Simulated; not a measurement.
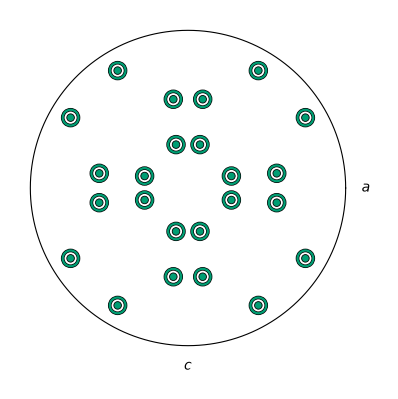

Stereographic projection: filled dots lie in the upper hemisphere, open rings in the lower. The b axis points at the viewer. The poles are all faces of one general form. Computed from the symmetry operations of a computed or model structure of composition NaAu2.

Question: Which point group is this?

Answer: m-3m (Oh), order 48, cubic system: three fourfold axes, four threefold axes, six twofold axes, nine mirror planes, an inversion centre.

Question: Can such a crystal be piezoelectric, pyroelectric or chiral?

Answer: It is centrosymmetric, so neither piezoelectric nor pyroelectric; it is not chiral.

Run time: a run of the PBEsol cell relaxation behind this took 9.8 s (wall time) on 2 threads of Intel Xeon 6975P-C (Granite Rapids). Shared host; development build.
